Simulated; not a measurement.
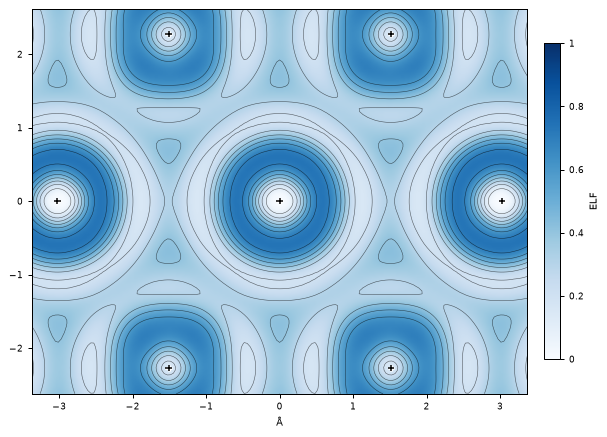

The electron localisation function on a plane through atoms (crosses mark nuclei in the plane).

Method: DFT PBEsol, scalar-relativistic, plane waves, PAW.

Candidates:
A. TaRu, a = 3.02 Å, b = 3.02 Å, c = 3.39 Å, α = 90.00°, β = 90.00°, γ = 90.01°. Space group P4/mmm; a cell that goes back to a database of computed crystals (as listed there, or changed since), not necessarily the ambient phase; computed without spin polarisation.
B. AlGa3N4, a = 4.47 Å, b = 4.47 Å, c = 4.47 Å, α = 90.00°, β = 90.00°, γ = 90.00°. Space group P-43m; a structure from a database of computed crystals, not necessarily the ambient phase; changed on purpose from its base cell (all atoms moved at random, sigma 0.1 A a component; relaxed back).
C. CoO, a = 3.13 Å, b = 3.13 Å, c = 14.82 Å, α = 90.00°, β = 90.00°, γ = 120.00°. Space group R3m; a cell that goes back to a database of computed crystals (as listed there, or changed since), not necessarily the ambient phase; spin-polarised.

Which system is this?

Answer. Candidate A: TaRu on the (101) plane of the conventional cell, which holds Ta and Ru. Ta–Ru (2.73 Å): the ELF is about 0.30 at the midpoint. Ta–Ta (3.02 Å): the ELF is about 0.30 at the midpoint.

Wall time of the runs, where recorded: PBEsol single point (2 atoms), 10 s on one thread of Arm Neoverse V1; PBEsol cell relaxation (8 atoms), 2.3 min on 2 threads of Arm Neoverse V2. Each time covers all that its run computed. The hosts were shared, so the times are rough. The program was a development build.
